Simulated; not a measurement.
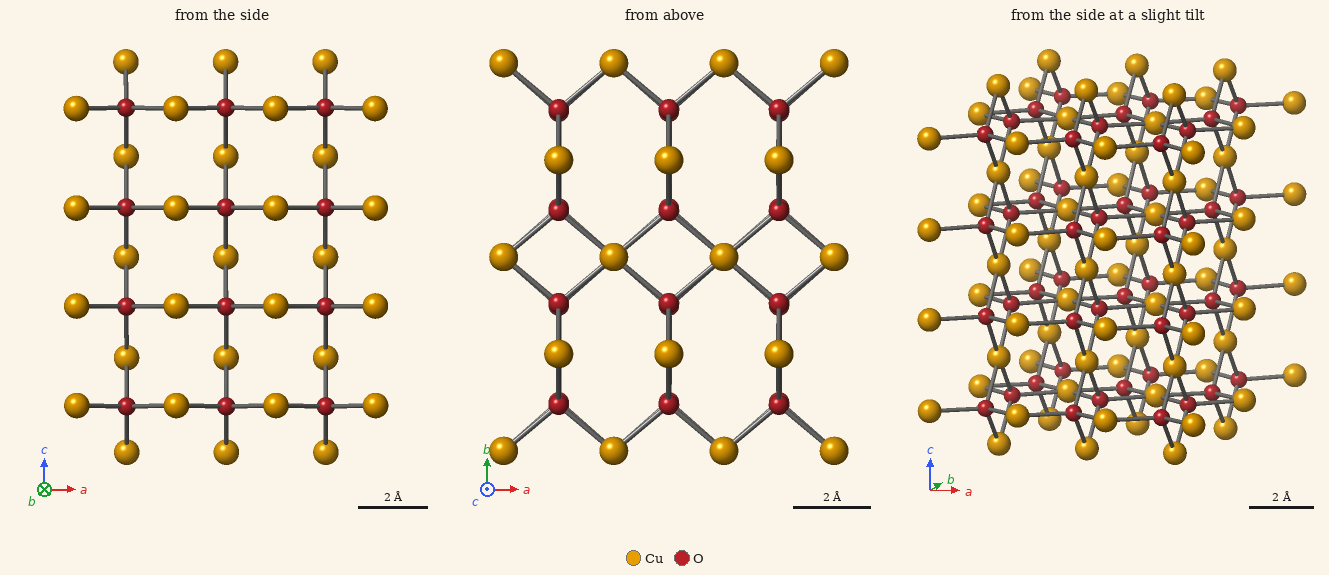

A ball-and-stick picture of a periodic slab, seen from the side, from above and from the side at a slight tilt. The surface normal points up in side views; the vacuum is left out. 3×2 cells are drawn in the plane, with atoms at the edges repeated.

The cell holds 9 Cu, 8 O. The slab was cut from bulk CuO (C2/c).

Question: Give the termination of both faces.

Answer: The top face ends in Cu, the bottom face in Cu. The two faces are alike.

Question: How far does the slab extend along the normal?

Answer: About 11 Å from the lowest to the highest atom.

Question: State the number of planes and their content from above.

Answer: Nine planes: Cu / CuO2 / Cu / CuO2 / Cu / CuO2 / Cu / CuO2 / Cu.

Question: Name the surface by its Miller indices.

Answer: (1 1 0).

The cell started as a structure based on an entry of the Crystallography Open Database, from which, or from its relaxed cell, a slab was cut. The atoms were relaxed in a fixed cell with DFT PBEsol, scalar-relativistic, plane waves, PAW.

Cost: the PBEsol relaxation behind this (17 atoms in its input) took 6.5 min on 2 threads of AMD EPYC 9R45 (Zen 5), with a peak memory of 1.9 GiB. Launch command: `dft run input.yaml --threads 2 --pin off --max-ram 5120MiB --backend cpu --events-out ev --progress --plain --runs-dir out`. The host was shared, and the program was a development build.
